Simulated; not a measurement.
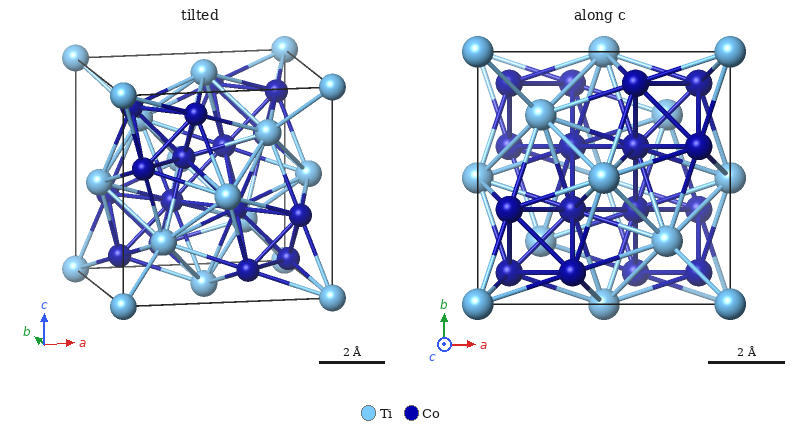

The figure gives a ball-and-stick picture of the atoms, viewed slightly off an axis and along the c axis. The frame is the conventional unit cell; atoms at its boundary are shown with their periodic copies. Cell: a = 6.66 Å, b = 6.66 Å, c = 6.66 Å, α = 90.00°, β = 90.00°, γ = 90.00°.

Its origin is a structure as deposited in the Crystallography Open Database. Earlier steps of the study may have refined or changed the cell and positions. It was run through an electronic-structure code as a DFT input.

### Notes on the structure:

Its composition is TiCo$_{2}$. It is face-centred cubic, space group Fd-3m (No. 227). It belongs to the family called cubic Laves phase (C15, MgCu₂ type). Counting shared atoms by their share gives 8 Ti, 16 Co, or 24 atoms. Around each Ti lie twelve Co and four Ti (about 2.8 Å to Co, 2.9 Å to Ti). Co is coordinated by six Ti and six Co (about 2.8 Å to Ti, 2.4 Å to Co). The bonds build a three-dimensional framework.

Computed with DFT PBE, scalar-relativistic, plane waves, PAW. Settings: wavefunction cutoff 420 eV, k-points about 0.16 Å⁻¹ apart, Gaussian smearing of 0.1 eV, collinear spins.

### Which atoms carry magnetic moments in this run, and how do they order?

The state reached is ferrimagnetic. Sizes: Ti 0.3 μB and Co 0.7 μB; net moment 2.0 μB in the run's cell of 6 atoms.

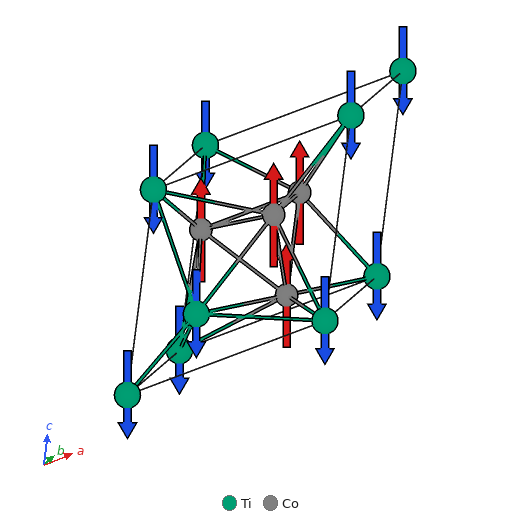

Site moments above 0.25 μB as arrows, small induced ones on non-metal atoms left out (red along the largest or up, blue against, purple across). The run's cell of 6 atoms is drawn, so axes and origin can differ from the first picture.

### Does it come out as a metal, or with a gap?

No gap: in this calculation bands cross the Fermi level.

### What charge does Bader's analysis assign to each element?

Ti +1.27 e; Co -0.63 e.

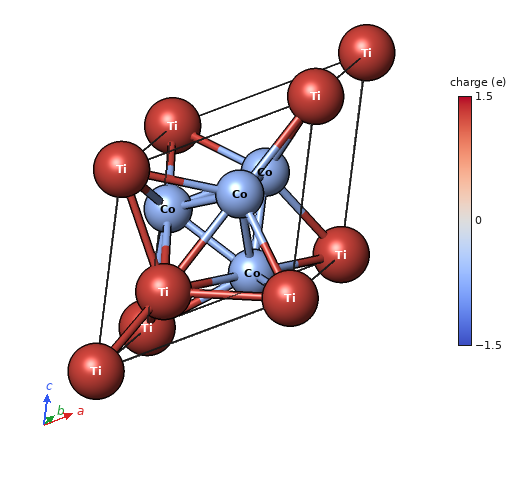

The atoms coloured by those charges. The run's cell of 6 atoms is drawn, so axes and origin can differ from the first picture.

### Is this an equilibrium geometry for the method given?

Yes. All forces vanish to within 0.01 eV/Å. The pressure is 0.0 GPa, close to zero.

Timing: the run behind this (6 atoms in its input, 2 SCF iterations) needed 39 s (wall time) on one thread of AMD EPYC 9R45 (Zen 5), with a peak memory of 0.73 GiB. Launch command: `dft run input.yaml --threads 1 --pin off --max-ram 2560MiB --backend cpu --events-out ev --progress --plain --runs-dir out`. The host was shared, and the program was a development build.
